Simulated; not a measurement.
System: SnO2, space group Pnnm (No. 58), 6 atoms in the cell.

Space group Pnnm (No. 58). a = 4.788 Å, b = 4.867 Å, c = 3.241 Å, α = 90.00°, β = 90.00°, γ = 90.00°
| atom | site | symmetry | x | y | z |
| --- | --- | --- | --- | --- | --- |
| Sn | 2a | ..2/m | 0.0000 | 0.0000 | 0.0000 |
| O | 4g | ..m | 0.7081 | 0.6790 | 0.0000 |

Method: PBE, built-in PAW, no spin polarisation, no spin-orbit coupling, 5×5×6 k mesh, 420 eV cutoff, Fermi-Dirac smearing of 0.05 eV.

What does the calculation give for the electronic structure? The path is Γ–X–S–Y–Γ–Z–U–R–T–Z|Y–T|U–X|S–R.

The bands leave a gap. The gap along this path is 0.80 eV, from the valence-band top between Y and Γ to the conduction-band bottom at Γ; the smallest direct gap, at Γ, is only slightly larger at 0.81 eV. At Γ the top valence band lies only 0.01 eV lower. The direct gaps are 5.10 eV at R, 4.57 eV at Z and 5.08 eV at T.

LDA, GGA and most meta-GGA functionals understate gaps. The usual form of SnO2 is rutile. In reduced coordinates of the cell that was run, X is (0, 0, 0.5), S is (0.5, 0, 0.5), Y is (0.5, 0, 0), Z is (0, 0.5, 0), U is (0, 0.5, 0.5), R is (0.5, 0.5, 0.5) and T is (0.5, 0.5, 0).

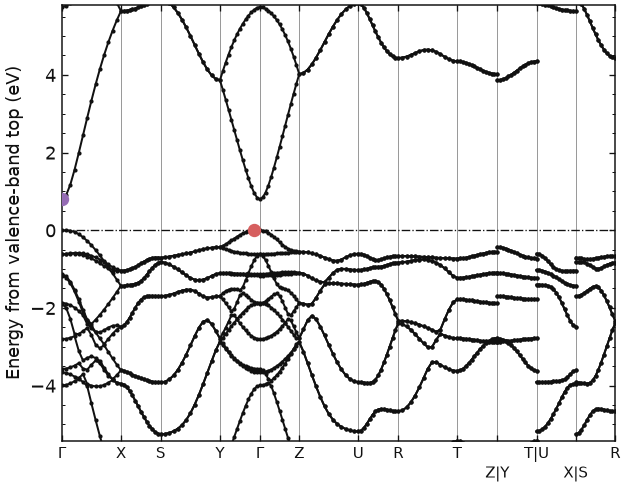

Band structure. Energies are counted from the top of the valence band.

Time and hardware: the PBE band structure behind this (6 atoms in its input) needed 16 s (wall time) on 2 threads of Intel Xeon at 2.7 GHz, with a peak memory of 0.52 GiB. Command: `dft run input.yaml --threads 2 --pin off --max-ram 5632MiB --backend cpu --events-out ev --progress --plain --runs-dir out`. The host was shared, and the program was a development build.
